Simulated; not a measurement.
Given this structure:

```xyz
24
Lattice="9.8340 0.0000 0.0000 0.0000 5.6554 0.0000 0.0000 0.0000 5.2494" Properties=species:S:1:pos:R:3 pbc="T T T"
Al    6.6050    3.7508    2.5813
Al    8.1460    0.9231    2.5813
Al    8.1460    4.7324    5.2061
Al    6.6050    1.9046    5.2061
In    0.0000    3.8339    2.5565
In    0.0000    1.8215    5.1812
N     6.7378    3.6674    4.4921
N     8.0132    0.8396    4.4921
N     8.0132    4.8158    1.8674
N     6.7378    1.9881    1.8674
N     0.0000    3.9683    4.7563
N     0.0000    1.6871    2.1316
Al    1.6880    0.9231    2.5813
Al    3.2290    3.7508    2.5813
Al    3.2290    1.9046    5.2061
Al    1.6880    4.7324    5.2061
In    4.9170    1.0062    2.5565
In    4.9170    4.6492    5.1812
N     1.8208    0.8396    4.4921
N     3.0962    3.6674    4.4921
N     3.0962    1.9881    1.8674
N     1.8208    4.8158    1.8674
N     4.9170    1.1406    4.7563
N     4.9170    4.5148    2.1316
```

What would you see if this were drawn?

Answer. This is Al₂InN₃. Its lattice is base-centred orthorhombic, its space group Cmc2_1 (No. 36). It has 24 atoms to the cell (8 Al, 4 In, 12 N). Each Al is bonded to four N in a tetrahedral arrangement at 1.90 to 1.92 Å. Each In atom has four N in a tetrahedral arrangement at 2.18 to 2.20 Å around it. N takes two kinds of site: 8b with three Al and one In in a distorted tetrahedral arrangement (1.90 to 1.92 Å to Al, 2.18 Å to In); 4a with two Al and two In in a distorted tetrahedral arrangement (1.91 Å to Al, 2.19 to 2.20 Å to In). The bonds build a three-dimensional framework.

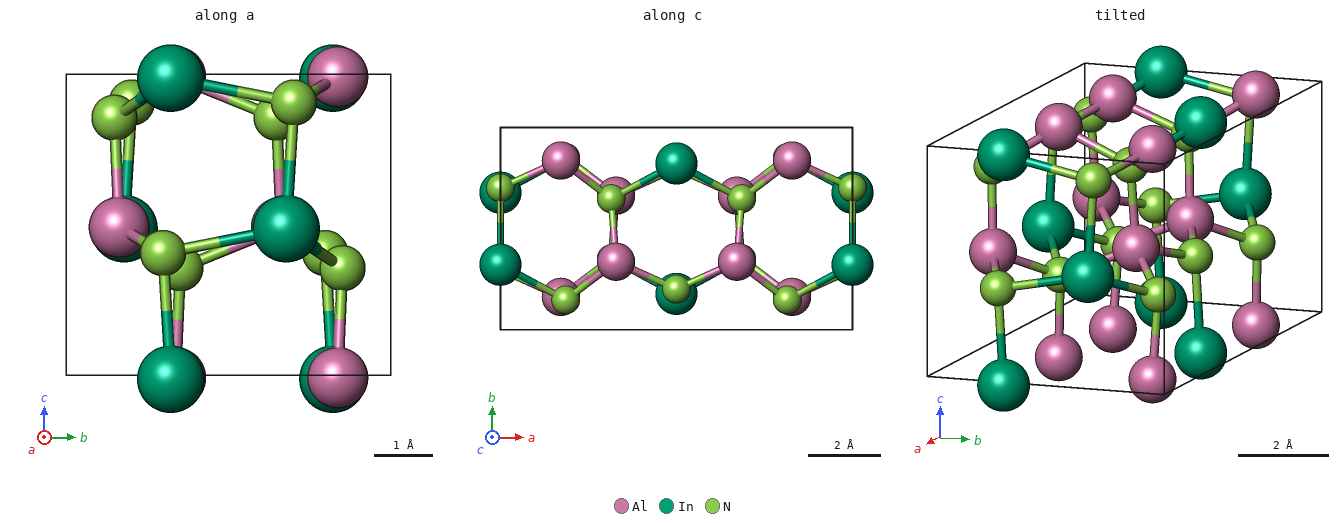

Figure: ball-and-stick view along the a axis, along the c axis and slightly off an axis. Thin lines show the conventional unit cell, with boundary atoms drawn in all their periodic places. Colours: aluminium pink, indium teal, nitrogen green.

Provenance: a structure listed in the Materials Project. Earlier steps of the study, as a rule a relaxation of our own, may have changed the cell and positions, so they can lie some per cent off the listed ones. It was run through an electronic-structure code as a DFT input.

Run time: the PBE single point behind this (12 atoms in its input) took 15 s (wall time) on 2 threads of Arm Neoverse V2, with a peak memory of 0.49 GiB. Command: `dft run input.yaml --threads 2 --pin off --max-ram 5120MiB --backend cpu --events-out ev --progress --plain --runs-dir out`. The host was shared, and the program was a development build.
